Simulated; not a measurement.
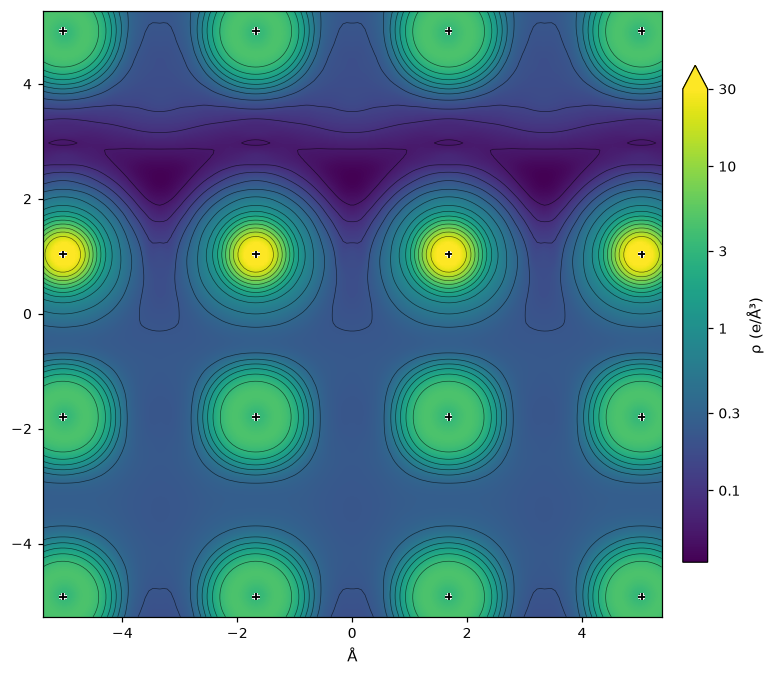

The valence charge density (pseudo) on a plane through atoms (crosses mark nuclei in the plane).

Computed with DFT PBEsol, scalar-relativistic, plane waves, PAW.

Candidates:
A. Ta2Se, a = 3.36 Å, b = 3.36 Å, c = 9.85 Å, α = 90.00°, β = 90.00°, γ = 90.00°. Space group P4/nmm.
B. MnHg, a = 3.24 Å, b = 3.24 Å, c = 3.24 Å, α = 90.00°, β = 90.00°, γ = 90.00°. Space group Pm-3m; spin-polarised.
C. Zr2Au, a = 3.27 Å, b = 3.27 Å, c = 11.53 Å, α = 90.00°, β = 90.00°, γ = 90.00°. Space group I4/mmm; computed without spin polarisation.

Which candidate gave the map?

Candidate A: Ta2Se on the (010) plane of the conventional cell, which holds Ta and Se. Ta–Se (2.83 Å): ρ is about 0.28 e/Å³ halfway.

Time and hardware: 3 timed runs behind this (inputs of 2 to 6 atoms) took 75 s to 2.8 min of wall time each, on 1 to 2 threads of various Arm Neoverse and Intel Xeon processors. The hosts were shared, and the program was a development build.
